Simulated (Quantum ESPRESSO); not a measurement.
## NbRh: 7 runs along one coordinate

System: NbRh (P4/mmm, 2 atoms in the cell).
Method: Kohn-Sham DFT of a periodic cell, LDA, GBRV 1.5 LDA, no spin polarisation (Quantum ESPRESSO 7.5).

The 7 runs differ only in the geometry, by an even scaling of the cell at fixed fractional positions. The structure derives from an entry of the Crystallography Open Database.

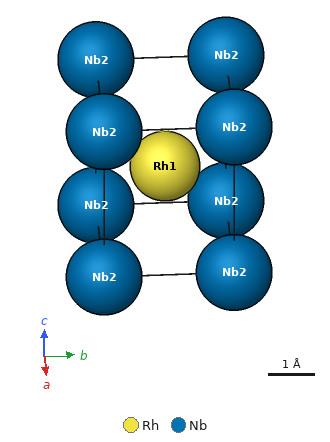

Figure 1. The structure of run 4 (spheres-only view of the cell of the calculation, seen at an oblique angle; atoms are numbered from 1 in the order of the input). An atom can appear more than once, as a periodic image.

**Input of run 4**
```
&CONTROL
  calculation = 'scf'
  prefix = 'pwscf'
  outdir = './tmp'
  pseudo_dir = './pseudo'
  tstress = .true.
  disk_io = 'nowf'
/
&SYSTEM
  ibrav = 0
  nat = 2
  ntyp = 2
  ecutwfc = 45
  ecutrho = 360
  nbnd = 21
  occupations = 'smearing'
  smearing = 'fd'
  degauss = 0.00367493
/
&ELECTRONS
  conv_thr = 4d-10
  electron_maxstep = 120
  mixing_beta = 0.5
/
ATOMIC_SPECIES
Rh   102.9055 rh_lda_v1.4.uspp.F.UPF
Nb    92.9064 nb_lda_v1.uspp.F.UPF
CELL_PARAMETERS angstrom
   2.8420000000    0.0000000000    0.0000000000
   0.0000000000    2.8420000000    0.0000000000
   0.0000000000    0.0000000000    3.8090000000
ATOMIC_POSITIONS crystal
Rh     0.5000000000    0.5000000000    0.5000000000
Nb     0.0000000000    0.0000000000    0.0000000000
K_POINTS automatic
9 9 7 0 0 0
```

Command:
```bash
OMP_NUM_THREADS=1 mpirun -n 2 pw.x -nk 2 -in pw.in > pw.out
```

Run 2 differs from it as follows:
```diff
-   2.8420000000    0.0000000000    0.0000000000
-   0.0000000000    2.8420000000    0.0000000000
-   0.0000000000    0.0000000000    3.8090000000
+   2.8035898861    0.0000000000    0.0000000000
+   0.0000000000    2.8035898861    0.0000000000
+   0.0000000000    0.0000000000    3.7575207164
```

**Results, with one run withheld**

| run | volume per atom (Å³) | free energy per atom, from the lowest run given (meV) | pressure (GPa) |
| --- | --- | --- | --- |
| 1 | 14.460 | 17.93 | 10.45 |
| 2 | 14.767 | ? | ? |
| 3 | 15.075 | 0.00 | −1.16 |
| 4 | 15.383 | 6.56 | −6.05 |
| 5 | 15.690 | 22.09 | −10.44 |
| 6 | 15.998 | 45.53 | −14.37 |
| 7 | 16.306 | 76.14 | −17.88 |

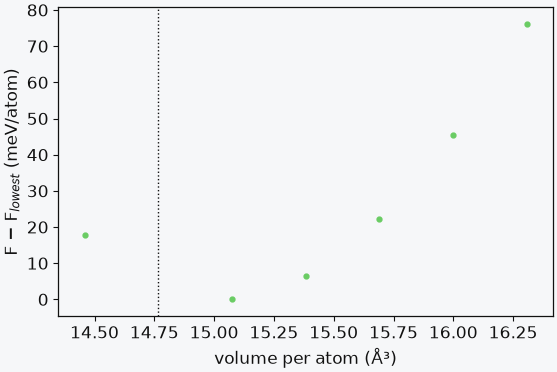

Figure 2. Free energy per atom of the runs given; the dotted line marks run 2.

Fit the runs given and predict run 2.

A cubic polynomial in V^(−2/3) (the Birch–Murnaghan form), fitted to the 6 runs given, misses them by at most 0.03 meV per atom. With x = V^(−2/3) − 0.16110 Å⁻², it reads F = 9.9069 − 6350.9 x + 9.9494e+05 x² + 1.7041e+06 x³ (meV per atom). At run 2 it gives 3.39 meV per atom, and the run itself gives 3.39. The slope of the fit gives a pressure −dF/dV of 4.57 GPa there, and the run prints 4.34 GPa. The two needn't agree exactly: the fit is approximate, and the printed stress carries an error of its own. The fit has its minimum at 15.020 Å³ per atom, where V d²F/dV² gives 259 GPa. Cell shape and fractional positions are held, so this is the stiffness under even scaling; the relaxed bulk modulus wasn't computed.

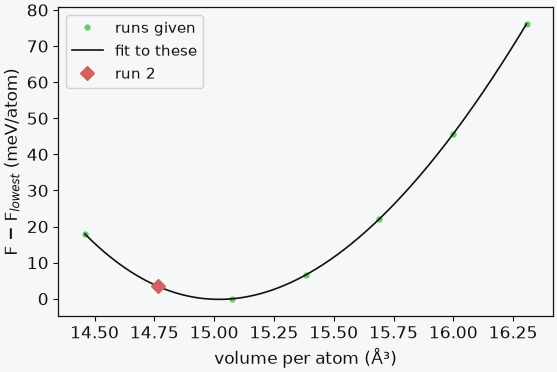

Figure 3. The fit and the withheld run.

**Some lines of the output (run 2)**
```
[...]
     number of k points=    60  Fermi-Dirac smearing, width (Ry)=  0.0037
     total energy              =    -289.42148831 Ry
     total energy              =    -289.49964165 Ry
     total energy              =    -289.49840484 Ry
     total energy              =    -289.50204740 Ry
     total energy              =    -289.50219084 Ry
     total energy              =    -289.50219501 Ry
     total energy              =    -289.50219523 Ry
     total energy              =    -289.50219524 Ry
     the Fermi energy is    21.0351 ev
!    total energy              =    -289.50219524 Ry
     The total energy is F=E-TS. E is the sum of the following terms:
     Computing stress (Cartesian axis) and pressure
          total   stress  (Ry/bohr**3)                   (kbar)     P=       43.36
```

Notes on the run: negative rho.

Cost: 7 timed runs behind this (LDA single point; inputs of 2 atoms) needed 11 to 17 s of wall time each (median 12 s), on 2 MPI ranks of Intel Xeon Platinum 8375C (Ice Lake). The hosts were shared with other jobs, which can slow a run.
